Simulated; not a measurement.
# A point defect in HfSiO4: what the electrons do

Supercell: a = 6.57 Å, b = 6.57 Å, c = 11.93 Å, α = 90.00°, β = 90.00°, γ = 90.00°.

Method: DFT PBE, scalar-relativistic, plane waves, PAW.

Core electrons are frozen (PAW), so the maps are meaningful between the atoms, not at the nuclei.

## 1. The defect

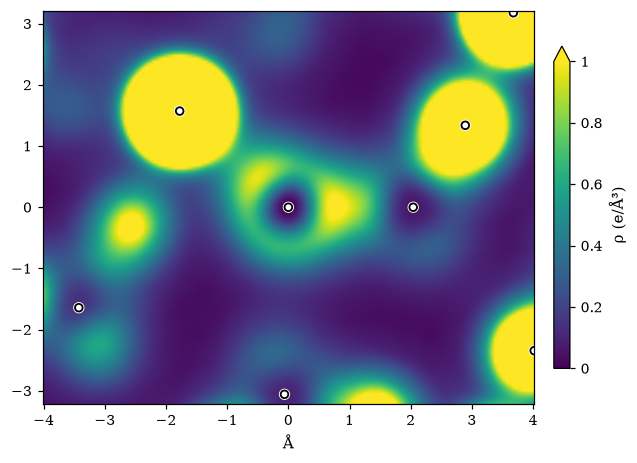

A point defect in HfSiO4, in a 48-site supercell (relaxed): valence pseudo-density, on a plane through the defect site (centre) and two of its neighbours; periodic copies of the defect may show near the edges. Circles mark nuclei.

Host space group I4_1/amd; k mesh 2×2×1, Gaussian smearing of 0.05 eV; spin-polarised. Periodic copies of the defect are only 6.6 Å apart, so its states may overlap. The defect started at one place with small seeded moments; other sites and spin states weren't tried.

> Which defect is it: P on an oxygen site, an oxygen vacancy or a silicon vacancy?

P on an oxygen site: the site holds an atom whose density differs from that of its host twins. Counted by group (filled d shells left out), the cell holds 1 valence electron fewer than the perfect one.

## 2. Spin

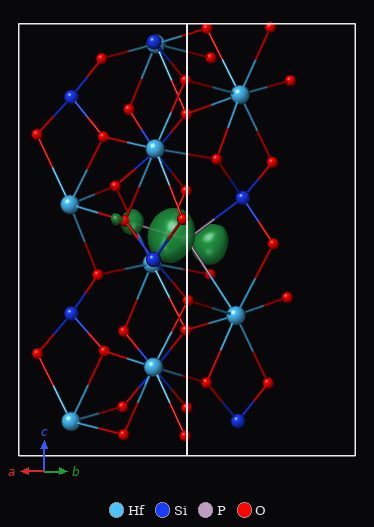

P on an oxygen site in HfSiO4 (48-site supercell, relaxed). Spin density (up less down): green surfaces at +0.1, none at −0.1 e/Å³, in the supercell (defect at the centre) seen along [110].

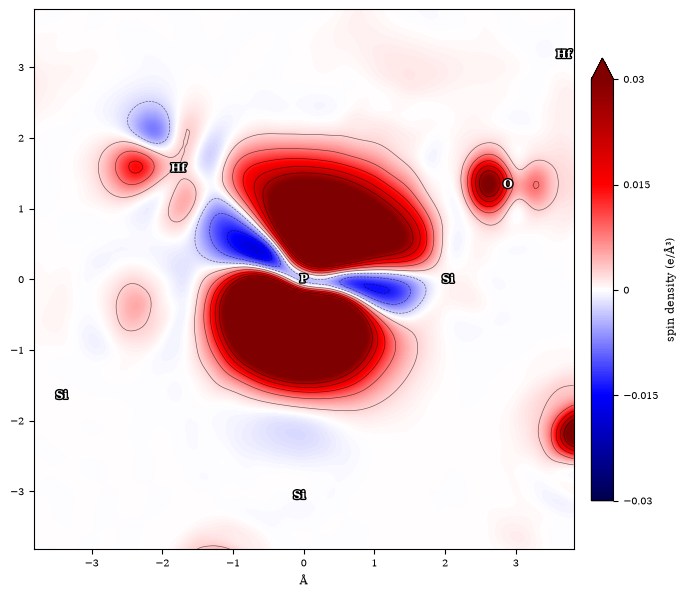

Second picture: a map on a plane through the defect site (centre) and two of its neighbours; periodic copies of the defect may show near the edges.

> How large is the moment, and where does it sit?

The supercell carries 1.0 μB.
The unpaired spin is localised: over 95 % of it stands above the even share that like atoms far from the site hold, and about 70 % lies on the three atoms within 2.4 Å of the site, out of 48. The largest shares are on the P atom at the site (65 %) and one O atom 2.6 Å from the site (10 %).
Shares are sums over atomic cells sized by the Bader volumes, so neighbours' cells catch the tails of the central atom's orbitals, and their own moments can be near zero or opposite.

## 3. States near the Fermi level

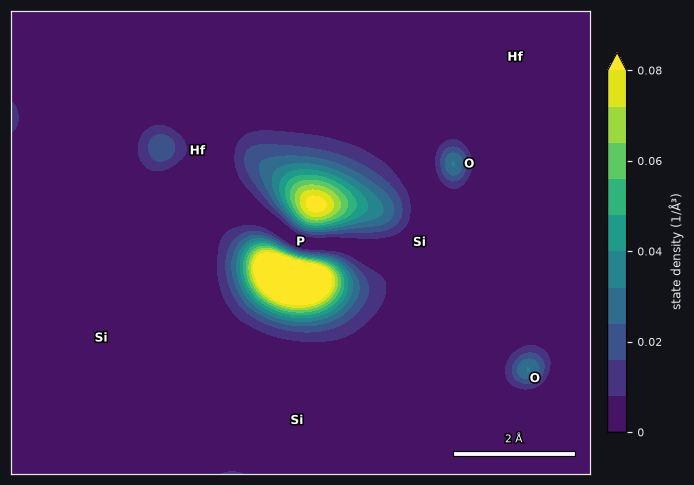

P on an oxygen site in HfSiO4 (48-site supercell, relaxed). Density of the Kohn–Sham states between +0.20 and +0.62 eV from the Fermi level (set midway between the highest filled and lowest empty level), scaled to one electron: a map on a plane through the defect site (centre) and two of its neighbours; periodic copies of the defect may show near the edges.

> Is this a localised defect state, and where does it sit?

The state is localised: about 95 % of it stands above the even share that like atoms far from the site hold, and about 60 % lies on the three atoms within 2.4 Å of the site, out of 48. The largest shares are on the P atom at the site (60 %) and one O atom 2.6 Å from the site (10 %).
- Shares are sums over atomic cells sized by the Bader volumes.
- Projected on a minimal set of atomic orbitals, a measure other than the cells, its character is P 3p (55 %), O 2p (20 %) and Hf 5d (10 %).
- The window holds 1 spin-orbital, empty, all of one spin.
- The perfect supercell's gap on this k mesh is 5.5 eV (semilocal functionals narrow gaps, and a coarse mesh can miss the band edges).

## 4. Another window

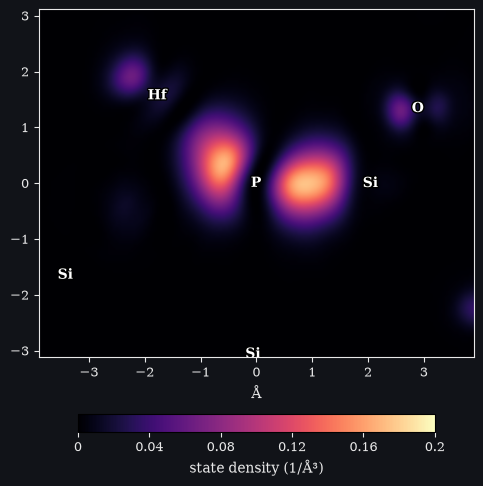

P on an oxygen site in HfSiO4 (48-site supercell, relaxed). Density of the Kohn–Sham states between −1.93 and −1.35 eV from the Fermi level (set midway between the highest filled and lowest empty level), scaled to one electron: a map on a plane through the defect site (centre) and two of its neighbours; periodic copies of the defect may show near the edges.

> Is this a localised defect state, and where does it sit?

The summed density of these states is localised: about 85 % of it stands above the even share that like atoms far from the site hold, and about 50 % lies on the three atoms within 2.4 Å of the site, out of 48. The largest shares are on the P atom at the site (40 %), one O atom 2.9 Å from the site (10 %), one O atom 2.7 Å from the site (10 %) and one O atom 2.7 Å from the site (under 10 %).
- Shares are sums over atomic cells sized by the Bader volumes.
- Projected on a minimal set of atomic orbitals, a measure other than the cells, its character is O 2p (45 %), P 3p (35 %) and Hf 5d (10 %).
- The window holds 2 spin-orbitals, filled.
- The perfect supercell's gap on this k mesh is 5.5 eV (semilocal functionals narrow gaps, and a coarse mesh can miss the band edges).

## 5. Changing the charge

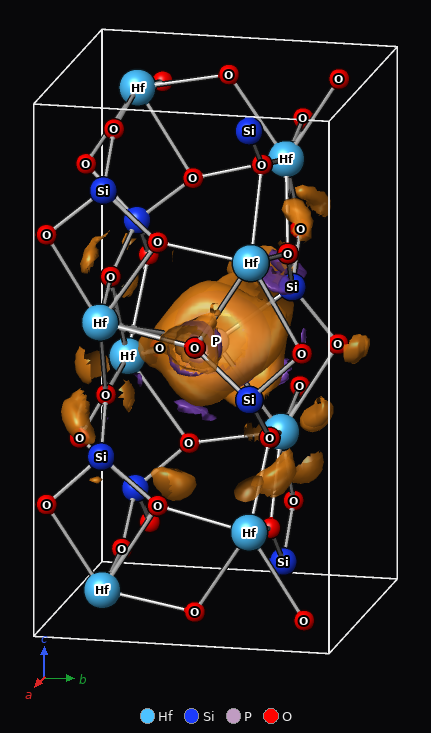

P on an oxygen site in HfSiO4 (48-site supercell, charge −1 at the neutral defect's positions). Change of density from the neutral defect, for each electron added, positive where density is gained: orange surfaces at +0.01 and purple ones at −0.01 1/Å³, in the supercell (defect at the centre) seen slightly off an axis (the regions close to the nuclei are left out). Cores are masked to 1.0 Å (Hf), 0.8 Å (Si), 0.8 Å (P) and 0.6 Å (O).

Host space group I4_1/amd; k mesh 2×2×1, Gaussian smearing of 0.05 eV; spin-polarised; the charge is compensated by a uniform background, with no correction for the cell's size. The P atom has relaxed 0.7 Å away from where it was put; distances are from its end position. Periodic copies of the defect are only 6.6 Å apart, so its states may overlap. The defect started at one place with small seeded moments; other sites and spin states weren't tried.

> Where does the charge come from or go?

The map is the change of the whole density, so it holds the host's screening as well as the carrier: about 35 % of it stands above the even share that like atoms far from the site hold, and about 35 % lies on the three atoms within 2.4 Å of the site, out of 48. The largest shares are on the P atom at the site (30 %). Shares are sums over atomic cells sized by the Bader volumes. The moment goes from 1.0 to 0.0 μB. The moment changes by about one μB, so the electron added is of one spin; this alone doesn't say whether it belongs to the defect or to a host band.

Time and hardware: 5 timed runs behind this (inputs of 48 atoms) took 7.7 s to 4.3 min of wall time each (median 2.5 min), on 4 threads of Arm Neoverse V2. Launch command: `dft run input.yaml --threads 4 --pin off --max-ram 10240MiB --backend cpu --events-out ev --progress --plain --runs-dir out`. The machines were shared, and the program was a development build.
